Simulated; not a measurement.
Given this structure:

```
W S
1.0
     3.18798    0.00000    0.00000
    -1.59399    2.76087    0.00000
     0.00000    0.00000   37.80556
W S
4 8
Direct
  0.66667 0.33333 0.40220
  0.66667 0.33333 0.79416
  0.33333 0.66667 0.20584
  0.33333 0.66667 0.59780
  0.66667 0.33333 0.16429
  0.66667 0.33333 0.55625
  0.33333 0.66667 0.36065
  0.33333 0.66667 0.75260
  0.66667 0.33333 0.24740
  0.66667 0.33333 0.63935
  0.33333 0.66667 0.44375
  0.33333 0.66667 0.83571
```

Work out the structure from the coordinates.

Answer. Formula: WS2. With Z = 4, the cell contains 4 W, 8 S. The polyhedra are WS6 trigonal prisms; they share edges. W bonds to six S in a trigonal prismatic arrangement at 2.42 Å. Around each S lie three W in a trigonal pyramidal arrangement at 2.42 Å. Some metal-metal contacts may not be counted. The contacts within bonding distance build WS2 layers parallel to (001).

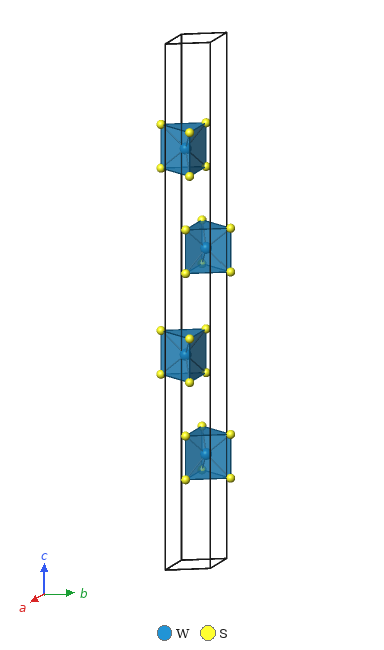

Polyhedral model, viewed slightly off an axis. The frame is the simulation cell; atoms at its boundary are shown with their periodic copies. Some neighbours outside the box are added. Colours: tungsten blue, sulfur yellow.

The initial geometry was a structure listed in the Materials Project. It is drawn as it came out of a relaxation with DFT PBE, scalar-relativistic, plane waves, PAW.

Timing: a run of the PBE cell relaxation behind this (12 atoms in its input) took 97 s of wall time on 4 threads of Intel Xeon Platinum 8375C (Ice Lake), with a peak memory of 1.1 GiB. Command: `dft run input.yaml --threads 4 --pin off --max-ram 10240MiB --backend cpu --events-out ev --progress --plain --runs-dir out`. The host was shared with other jobs. The program was a development build.
